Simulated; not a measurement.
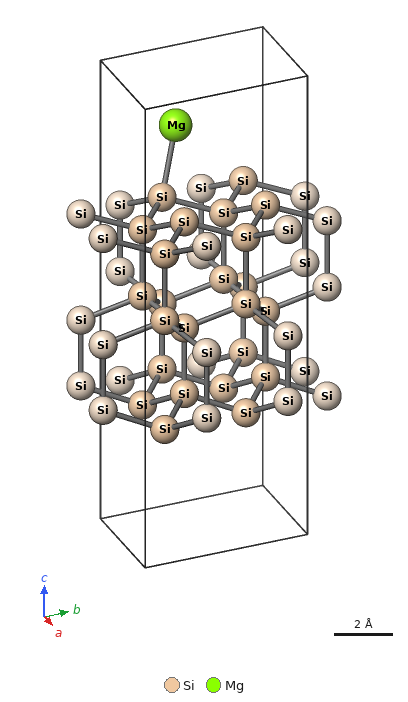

The input geometry (ball-and-stick view of the cell of the calculation, with the vacuum cut short, seen slightly off an axis; neighbours outside the cell are drawn fainter). An atom can appear more than once, as a periodic image.

Run report: MgSi₂₄, geometry relaxation (part 1 of 2)

The run: geometry relaxation of MgSi₂₄ (slab, 25 atoms in the cell). Method and program: DFT LDA, scalar-relativistic, plane waves, PAW, PAW set soft_1, no spin polarisation.

The structure derives from a Materials Project entry. The input holds or restrains some coordinates.

## Log
```
Warning: [file] the record states the generating functional pbe (its physics header spells it `PBE`), which answers neither for hamiltonian.xc's functional nor for the lda family's — results may be inconsistent (PPs are generated against a specific XC)
Warning: [file] the record states the generating functional pbe (its physics header spells it `PBE`), which answers neither for hamiltonian.xc's functional nor for the lda family's — results may be inconsistent (PPs are generated against a specific XC)
Engine: dft, aarch64-unknown-linux-gnu
Pseudopotentials: kind: paw
Pseudopotential: Si, paw, valence charge 4, recommended cutoff 420 eV (normal), [file]
Pseudopotential: Mg, paw, valence charge 10, recommended cutoff 420 eV (normal), [file]
Functional definition: SPW92
  exchange = slater_x
  correlation = pw_c
Crystal: 25 atoms, lattice volume = 1124.106 Å³
Basis set: ecut = 420 eV, 21957 PW (Γ)
Bands: 78, of which v1, the nominal top of the filled ones, is band 53 counted from 1 (52 counted from 0)
Symmetry: 1 space group operations
Space group: P1 (ITA 1), of the structure as read, at distance tolerance 1.0e-4 Å
k-points: 20 of 36 (time reversal used)
Non-local potential: Si, projectors of the file, l = 0: 2, l = 1: 2, l = 2: 1
Non-local potential: Mg, projectors of the file, l = 0: 3, l = 1: 2, l = 2: 1
PAW form: soft (Blöchl's): semilocal exchange-correlation on the pseudo side does not see the compensation charge
PAW frozen core: Si, regenerated for the run's functional, and the local potential with it (the file was generated under x = pbe(κ = 0.804, μ = 0.2195149727645171), c = pbe(β = 0.06672455060314922))
PAW frozen core: Mg, regenerated for the run's functional, and the local potential with it (the file was generated under x = pbe(κ = 0.804, μ = 0.2195149727645171), c = pbe(β = 0.06672455060314922))
PAW one-centre angular grid: Si, 110 points (default); XC on 64 Gauss nodes
PAW one-centre angular grid: Mg, 110 points (default); XC on 64 Gauss nodes
Initial density: superposition of atomic densities (neutral atoms: chi_scale 0, normalization atom)
Initial wavefunctions: pseudopotential atomic-orbital guess
Functional: x = slater, c = lda
SCF iter   1: F=—  HF=-16504.568121 eV  |F-HF|=—  |Δ(HF+E_count)|=         —  Δρ=3.05e-2  dr2=3.04e1  ethr=3.10e-3  p=0.000 e·Å  D=2.29e-7 V/Å  ΔV_dip=-0.00 eV  dr2_dipole=8.51e0  V_vac-E_F(+/−)=6.40/6.40 eV  ⟨swp⟩=8.4  Hψ=9072  notcnv=0  defer=130
efield: sawtooth ramp at fractional position 0.8684 (placed from the atoms, in the widest stretch of the axis that holds none; the zero of the levels goes with the place), width 0.0400; the density the first Hamiltonian is built on has a dipole p = 0.000 e·Å; the dipole correction subtracts the counter field D = 2.29e-7 V/Å, which shifts the + side's vacuum level by -0.00 eV against the − side's; the planar-averaged density in the ramp window peaks in size at 2.2e-6 e/Å³
preconditioner: auto → LDOS  [metal: Δε(μ)=0.020 eV  Ē_g=7.682 eV  σ=0.050 eV  W_gap=0.22  n_scr=108 (ndim 8)  ℏωp=11.0 eV  f_vac=0.451  D(μ)=9.77/eV (n_scr^D=38)  β→1.0]
SCF iter   2: F=—  HF=-16504.625277 eV  |F-HF|=—  |Δ(HF+E_count)|=   5.72e-2  Δρ=1.89e-2  dr2=1.06e2  ethr=3.10e-3  p=1.702 e·Å  D=2.74e-1 V/Å  ΔV_dip=-6.15 eV  dr2_dipole=1.08e2  V_vac-E_F(+/−)=-0.22/5.93 eV  ⟨swp⟩=13.2  Hψ=9297  notcnv=0  defer=372  recentre
SCF iter   3: F=—  HF=-16499.436929 eV  |F-HF|=—  |Δ(HF+E_count)|=    5.19e0  Δρ=1.25e-2  dr2=1.07e1  ethr=3.10e-3  p=0.304 e·Å  D=4.89e-2 V/Å  ΔV_dip=-1.10 eV  dr2_dipole=5.45e0  V_vac-E_F(+/−)=4.69/5.78 eV  ⟨swp⟩=7.6  Hψ=4541  notcnv=0  defer=372
SCF iter   4: F=—  HF=-16498.163115 eV  |F-HF|=—  |Δ(HF+E_count)|=    1.27e0  Δρ=2.05e-3  dr2=4.36e-1  ethr=3.10e-3  p=0.275 e·Å  D=4.42e-2 V/Å  ΔV_dip=-0.99 eV  dr2_dipole=1.78e-2  V_vac-E_F(+/−)=4.23/5.22 eV  ⟨swp⟩=6.5  Hψ=2722  notcnv=0  defer=378
SCF iter   5: F=—  HF=-16498.128846 eV  |F-HF|=—  |Δ(HF+E_count)|=   3.43e-2  Δρ=1.64e-3  dr2=3.41e-1  ethr=4.11e-4  p=0.419 e·Å  D=6.74e-2 V/Å  ΔV_dip=-1.51 eV  dr2_dipole=2.85e-1  V_vac-E_F(+/−)=3.62/5.13 eV  ⟨swp⟩=6.6  Hψ=2402  notcnv=0  defer=378
SCF iter   6: F=—  HF=-16498.114657 eV  |F-HF|=—  |Δ(HF+E_count)|=   1.42e-2  Δρ=7.48e-4  dr2=4.45e-2  ethr=3.22e-4  p=0.438 e·Å  D=7.04e-2 V/Å  ΔV_dip=-1.58 eV  dr2_dipole=3.79e-2  V_vac-E_F(+/−)=3.45/5.03 eV  ⟨swp⟩=3.1  Hψ=1577  notcnv=0  defer=367
SCF iter   7: F=—  HF=-16498.111425 eV  |F-HF|=—  |Δ(HF+E_count)|=   3.23e-3  Δρ=4.81e-4  dr2=1.61e-2  ethr=4.20e-5  p=0.418 e·Å  D=6.72e-2 V/Å  ΔV_dip=-1.51 eV  dr2_dipole=6.88e-3  V_vac-E_F(+/−)=3.47/4.98 eV  ⟨swp⟩=2.9  Hψ=1876  notcnv=0  defer=362
SCF iter   8: F=—  HF=-16498.111811 eV  |F-HF|=—  |Δ(HF+E_count)|=   3.86e-4  Δρ=2.63e-4  dr2=5.27e-3  ethr=1.52e-5  p=0.401 e·Å  D=6.46e-2 V/Å  ΔV_dip=-1.45 eV  dr2_dipole=2.31e-3  V_vac-E_F(+/−)=3.52/4.97 eV  ⟨swp⟩=1.5  Hψ=1341  notcnv=0  defer=361
SCF iter   9: F=—  HF=-16498.111791 eV  |F-HF|=—  |Δ(HF+E_count)|=   1.99e-5  Δρ=6.85e-5  dr2=1.49e-4  ethr=4.98e-6  p=0.390 e·Å  D=6.28e-2 V/Å  ΔV_dip=-1.41 eV  dr2_dipole=7.03e-6  V_vac-E_F(+/−)=3.55/4.96 eV  ⟨swp⟩=1.8  Hψ=1698  notcnv=0  defer=361
SCF iter  10: F=—  HF=-16498.111787 eV  |F-HF|=—  |Δ(HF+E_count)|=   3.60e-6  Δρ=2.67e-5  dr2=4.67e-5  ethr=1.40e-7  p=0.387 e·Å  D=6.23e-2 V/Å  ΔV_dip=-1.40 eV  dr2_dipole=1.50e-5  V_vac-E_F(+/−)=3.55/4.95 eV  ⟨swp⟩=2.8  Hψ=2398  notcnv=0  defer=361
SCF iter  11: F=-16498.111767 eV  HF=-16498.111784 eV  |F-HF|=1.69e-5  |Δ(HF+E_count)|=   3.07e-6  Δρ=1.33e-5  dr2=1.34e-5  ethr=1.47e-8  p=0.386 e·Å  D=6.21e-2 V/Å  ΔV_dip=-1.39 eV  dr2_dipole=6.03e-6  V_vac-E_F(+/−)=3.55/4.94 eV  ⟨swp⟩=40.9  Hψ=25397  notcnv=0
SCF 1 converged in 11 iterations: F = -16498.111767 eV  dr2 = 1.34e-5
  greatest PAW one-centre occupation: 1.000 electrons in one spin orbital (limit 2), on the Mg atom at site 24 (counted from 0), in its partial waves of l = 0
relax step   1: F+E_penalty+E_count = -16498.11176713 eV  Δ(F+E_penalty+E_count) = +0.000e0 eV  max|allowed force component| = 1.098e-1 eV/Å  Δτ_max = 0.0000 Å  (11 SCF iters, dr2 threshold 1.56e-5 eV, accepted)
Initial density: handed on by an earlier stage of this run
Initial wavefunctions: those handed on with the density
iter 1 solved again at ethr=9.97e-7 eV; its pass at ethr=3.10e-3 eV (dr2=1.06e-3 eV) is discarded
SCF iter   1: F=—  HF=-16498.113251 eV  |F-HF|=—  |Δ(HF+E_count)|=         —  Δρ=1.33e-4  dr2=7.65e-4  ethr=9.97e-7  p=0.386 e·Å  D=6.21e-2 V/Å  ΔV_dip=-1.39 eV  dr2_dipole=3.99e-4  V_vac-E_F(+/−)=3.55/4.94 eV  ⟨swp⟩=2.5  Hψ=4307  notcnv=0  defer=315
efield: sawtooth ramp at fractional position 0.8684 (handed on by an earlier solve), width 0.0400; the density the first Hamiltonian is built on has a dipole p = 0.386 e·Å; the dipole correction subtracts the counter field D = 6.21e-2 V/Å, which shifts the + side's vacuum level by -1.39 eV against the − side's; the planar-averaged density in the ramp window peaks in size at 3.3e-6 e/Å³
preconditioner: auto → LDOS  [metal: Δε(μ)=0.003 eV  Ē_g=7.254 eV  σ=0.050 eV  W_gap=0.03  n_scr=108 (ndim 8)  ℏωp=11.0 eV  f_vac=0.459  D(μ)=12.88/eV (n_scr^D=52)  β→1.0]
SCF iter   2: F=—  HF=-16498.113172 eV  |F-HF|=—  |Δ(HF+E_count)|=   7.92e-5  Δρ=4.99e-5  dr2=3.98e-4  ethr=7.21e-7  p=0.388 e·Å  D=6.25e-2 V/Å  ΔV_dip=-1.40 eV  dr2_dipole=3.19e-4  V_vac-E_F(+/−)=3.54/4.94 eV  ⟨swp⟩=2.0  Hψ=1459  notcnv=0  defer=315
SCF iter   3: F=—  HF=-16498.113086 eV  |F-HF|=—  |Δ(HF+E_count)|=   8.54e-5  Δρ=1.64e-5  dr2=1.02e-5  ethr=3.75e-7  p=0.387 e·Å  D=6.22e-2 V/Å  ΔV_dip=-1.40 eV  dr2_dipole=2.97e-6  V_vac-E_F(+/−)=3.54/4.94 eV  ⟨swp⟩=1.1  Hψ=1225  notcnv=0  defer=315
SCF iter   4: F=—  HF=-16498.113086 eV  |F-HF|=—  |Δ(HF+E_count)|=   2.85e-7  Δρ=6.58e-6  dr2=2.16e-6  ethr=9.59e-9  p=0.386 e·Å  D=6.22e-2 V/Å  ΔV_dip=-1.40 eV  dr2_dipole=1.60e-7  V_vac-E_F(+/−)=3.54/4.94 eV  ⟨swp⟩=2.0  Hψ=2079  notcnv=0  defer=315
SCF iter   5: F=-16498.113085 eV  HF=-16498.113086 eV  |F-HF|=2.53e-7  |Δ(HF+E_count)|=   2.85e-7  Δρ=2.79e-6  dr2=3.30e-7  ethr=7.11e-10  p=0.386 e·Å  D=6.22e-2 V/Å  ΔV_dip=-1.40 eV  dr2_dipole=2.12e-8  V_vac-E_F(+/−)=3.54/4.94 eV  ⟨swp⟩=21.9  Hψ=15573  notcnv=0
SCF 2 converged in 5 iterations: F = -16498.113085 eV  dr2 = 3.30e-7
relax step   2: F+E_penalty+E_count = -16498.11308541 eV  Δ(F+E_penalty+E_count) = -1.318e-3 eV  max|allowed force component| = 4.442e-2 eV/Å  Δτ_max = 0.0169 Å  (5 SCF iters, dr2 threshold 7.54e-7 eV, accepted)
SCF iter   1: F=—  HF=-16498.113436 eV  |F-HF|=—  |Δ(HF+E_count)|=         —  Δρ=9.00e-5  dr2=3.75e-4  ethr=3.33e-6  p=0.386 e·Å  D=6.22e-2 V/Å  ΔV_dip=-1.40 eV  dr2_dipole=2.11e-4  V_vac-E_F(+/−)=3.54/4.94 eV  ⟨swp⟩=2.9  Hψ=3269  notcnv=0  defer=297
efield: sawtooth ramp at fractional position 0.8684 (handed on by an earlier solve), width 0.0400; the density the first Hamiltonian is built on has a dipole p = 0.386 e·Å; the dipole correction subtracts the counter field D = 6.22e-2 V/Å, which shifts the + side's vacuum level by -1.40 eV against the − side's; the planar-averaged density in the ramp window peaks in size at 3.5e-6 e/Å³
preconditioner: auto → LDOS  [metal: Δε(μ)=0.002 eV  Ē_g=7.254 eV  σ=0.050 eV  W_gap=0.02  n_scr=108 (ndim 8)  ℏωp=11.0 eV  f_vac=0.459  D(μ)=12.94/eV (n_scr^D=52)  β→1.0]
SCF iter   2: F=—  HF=-16498.113403 eV  |F-HF|=—  |Δ(HF+E_count)|=   3.29e-5  Δρ=3.93e-5  dr2=2.69e-4  ethr=3.54e-7  p=0.388 e·Å  D=6.25e-2 V/Å  ΔV_dip=-1.40 eV  dr2_dipole=2.19e-4  V_vac-E_F(+/−)=3.54/4.94 eV  ⟨swp⟩=1.9  Hψ=1915  notcnv=0  defer=297
SCF iter   3: F=—  HF=-16498.113403 eV  |F-HF|=—  |Δ(HF+E_count)|=   7.84e-7  Δρ=1.10e-5  dr2=2.78e-6  ethr=2.54e-7  p=0.387 e·Å  D=6.23e-2 V/Å  ΔV_dip=-1.40 eV  dr2_dipole=1.59e-10  V_vac-E_F(+/−)=3.54/4.94 eV  ⟨swp⟩=1.0  Hψ=1224  notcnv=0  defer=297
SCF iter   4: F=—  HF=-16498.113329 eV  |F-HF|=—  |Δ(HF+E_count)|=   7.34e-5  Δρ=4.29e-6  dr2=8.42e-7  ethr=2.62e-9  p=0.387 e·Å  D=6.23e-2 V/Å  ΔV_dip=-1.40 eV  dr2_dipole=2.46e-8  V_vac-E_F(+/−)=3.54/4.94 eV  ⟨swp⟩=2.5  Hψ=2299  notcnv=0  defer=297
SCF iter   5: F=—  HF=-16498.113329 eV  |F-HF|=—  |Δ(HF+E_count)|=   1.15e-7  Δρ=1.89e-6  dr2=1.66e-7  ethr=7.94e-10  p=0.387 e·Å  D=6.23e-2 V/Å  ΔV_dip=-1.40 eV  dr2_dipole=1.52e-8  V_vac-E_F(+/−)=3.54/4.94 eV  ⟨swp⟩=2.0  Hψ=2005  notcnv=0  defer=297
SCF iter   6: F=-16498.113329 eV  HF=-16498.113329 eV  |F-HF|=4.16e-8  |Δ(HF+E_count)|=   1.89e-8  Δρ=6.58e-7  dr2=3.23e-8  ethr=9.43e-11  p=0.387 e·Å  D=6.23e-2 V/Å  ΔV_dip=-1.40 eV  dr2_dipole=1.59e-8  V_vac-E_F(+/−)=3.54/4.94 eV  ⟨swp⟩=19.9  Hψ=13778  notcnv=0
SCF 3 converged in 6 iterations: F = -16498.113329 eV  dr2 = 3.23e-8
relax step   3: F+E_penalty+E_count = -16498.11332892 eV  Δ(F+E_penalty+E_count) = -2.435e-4 eV  max|allowed force component| = 2.211e-3 eV/Å  Δτ_max = 0.0115 Å  (6 SCF iters, accepted)
```

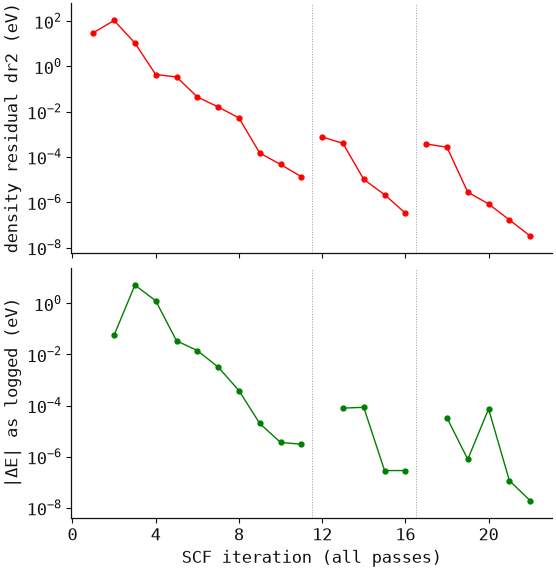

Convergence of the self-consistent field: density residual dr2 and size of the energy change against the SCF iteration. The dotted lines part the SCF passes of the relaxation: geometry steps, rejected trials and re-solves on a re-selected basis. The passes take 11, 5 and 6 iterations.

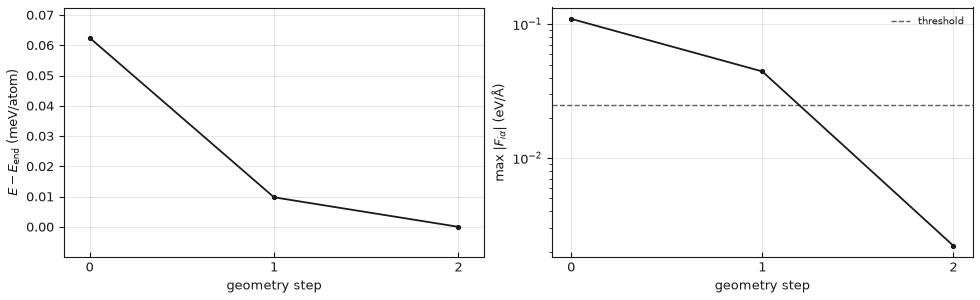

Progress of the restrained relaxation, step by step (the first geometry is step 0 here and step 1 in the log).

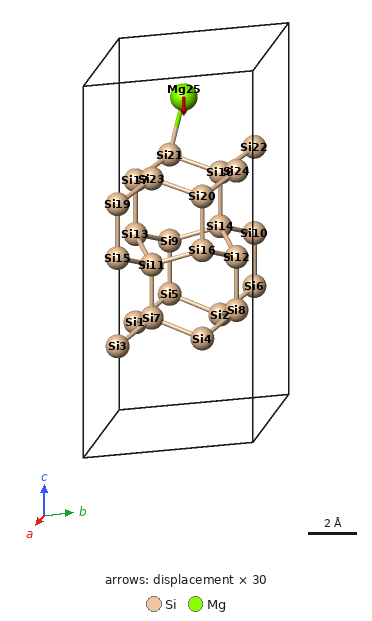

The starting structure with the displacements as red arrows, magnified 30 times (ball-and-stick view of the cell of the calculation, with the vacuum cut short, seen slightly off an axis). The largest move is that of Mg25, 0.028 Å. Si stays in place. The cell doesn't change. Distances before and after: Si21–Mg25 2.566 → 2.538 Å. After 2 geometry steps the energy has fallen by 0.1 meV per atom. Largest force component left free by the constraints: 0.11 eV/Å at the start, 0.0022 eV/Å at the end. (Atoms are counted from 1 in the order of the input.)

```
WARN: The output density's exchange-correlation potential varies sharply where the density is thin. Do not read a vacuum level from v_tot or v_xc, or from such a field of the output density. On a cell that repeats whose density bears no net charge and no dipole along the vacuum's axis use v_es (v_loc + v_h of the components); under efield.dipole_correction with no amplitude use v_es + v_field, which holds any external_charges[].barrier, or the levels of the report's work_function block, which leave it out; under a non-zero efield.amplitude the vacuum is tilted and has no level; on a cell that repeats and bears such a dipole with no correction it is tilted too, and efield.dipole_correction with no amplitude gives each side of its ramp a level where efield: is served; in a cell that repeats whose density bears a net charge (total_charge, or a fill off its count) it is curved and has none; of a slab under crystal.periodic whose density bears no net charge use v_es, which has a level on each side, short of where the two are joined; of another it falls or rises all the way out and has none; of a slab beside external_charges read slab_vacuum_level instead, which it has where they leave it neutral. The grid or the basis barely resolves most such structure, and the values can differ between equally converged runs; as a rule a tighter scf.convergence.dr2_threshold does not remove it. Where the density itself ripples (under the LDA too) a higher basis.ecutwfc lessens it. The files hold the spikes' plane waves up to the density's cutoff. Files: v_tot_of_output_density and the like, and their columns of v_z.tsv (output.write_potential); v_xc_of_output_density and the like, and their columns of v_comp_z.tsv (output.write_potential_components). Measured: with its Gaussian average of σ = 0.25 Å subtracted twice, the exchange-correlation potential is over 0.1 eV at 65 of the grid points where the equally averaged density (valence and model cores) is under 1e-3 e/Å³, and 0.194 eV at the most among them, at an averaged density of 6.8e-6 e/Å³. The input density's (outcome.potential() and, of a run that writes arrays, v_tot and v_xc) is over 0.1 eV, so measured, at 67 points of its own thin density, 0.195 eV at the most. See output.write_potential in the manual, Limitations
SCF converged after 6 iterations
Free energy (F): -16498.113329 eV
Harris-Foulkes:  -16498.113329 eV  (|F-HF|=4.16e-8)
Internal energy: -16498.097146 eV  (E = F + TS)
E sigma→0 (E₀):  -16498.105238 eV
Entropy (-TS):   -0.016183 eV (-0.647 meV/atom)
Fermi energy:    0.392951 eV
Dipole field:    D = 0.062349 V/Å  (p = 0.387325 e·Å, saw-weighted, corrected)
Work function:   Φ+ = 3.5416 eV   Φ− = 4.9415 eV
Levels:          The Fermi level and band energies are counted from a zero that moves with the ramp; work functions are not
--- Per-component energies (eV) ---
  E_band       = -852.970034
  E_kinetic    = 1038.786244
  E_local      = -24586.285363  (includes V_loc(G=0)·N_el)
  E_nonlocal   = 773.948969
  E_hartree    = 11593.795825
  E_xc         = -1362.702537
  E_vxc        = -1176.615097  (∫ρ·V_xc dr)
  E_paw        = -11919.034900  (= ΣΔE_a)
  E_vpaw       = -94.716077  (= ΣTr[D̂ρ^β])
  E_aug_tail   = 0.000763  (compensation charges beyond the density's cutoff)
  E_efield     = 0.012075  (sawtooth field / dipole correction)
  E_vefield    = 4.318988  (∫n·V_field dr)
  E_ewald      = 7961.207359
  E_core_change = 2.174419  (= ΣΔE_core)
  E_smearing   = -0.016183  (= −TS)
  E_closure    = 0.000000  (closes the sum)
  Σ components = -16498.113329   (vs F -16498.113329, Δ=0.00e0)
--- Forces (eV/Å), atoms counted from 1 ---
  atom   1  Si     0.01039919    -0.02050481     0.56298617
  atom   2  Si     0.01241398     0.02066524     0.62321634
  atom   3  Si    -0.00472451    -0.03283183     0.57827742
  atom   4  Si    -0.01551215     0.03728793     0.33897309
  atom   5  Si     0.01270513    -0.00875093    -0.76992269
  atom   6  Si    -0.04586429    -0.01313300    -0.69448547
  atom   7  Si    -0.00647137     0.04796010    -0.71573548
  atom   8  Si     0.04651070    -0.02126950    -0.64858223
  atom   9  Si     0.00376850    -0.00006026     0.12863398
  atom  10  Si     0.01930453     0.01870120     0.16371232
  atom  11  Si    -0.00334655    -0.00122056     0.17034017
  atom  12  Si    -0.03786041     0.01976830     0.15282692
  atom  13  Si     0.03074053    -0.03009304    -0.01474879
  atom  14  Si     0.00737927     0.02493784     0.02581914
  atom  15  Si    -0.03051605    -0.03297970    -0.01115270
  atom  16  Si    -0.01085306    -0.00154127    -0.08140641
  atom  17  Si     0.21442199    -0.09276301    -0.14179120
  atom  18  Si    -0.00623683     0.24961834    -0.30953693
  atom  19  Si    -0.22478489    -0.09735358    -0.19348628
  atom  20  Si    -0.01263499    -0.00915222    -0.13612831
  atom  21  Si     0.10140230    -0.16008028    -0.04106467
  atom  22  Si     0.06606167    -0.11181830     0.40099001
  atom  23  Si     0.05114312     0.00928782     0.30680857
  atom  24  Si    -0.02255648    -0.03900387     0.30318941
  atom  25  Mg    -0.15489202     0.24433088     0.00221107
  max |Σ_I F_I| component: 5.66e-5 eV/Å
--- Band table (eV; the first three rows and the last of 20) ---
```

The LDA relaxation behind this (25 atoms in its input) needed 11 min of wall time on 2 threads of Arm Neoverse N1, with a peak memory of 2.1 GiB. The command was `dft run input.yaml --threads 2 --pin off --max-ram 6144MiB --backend cpu --events-out ev --progress --plain --runs-dir out`. The host was shared, and the program was a development build.
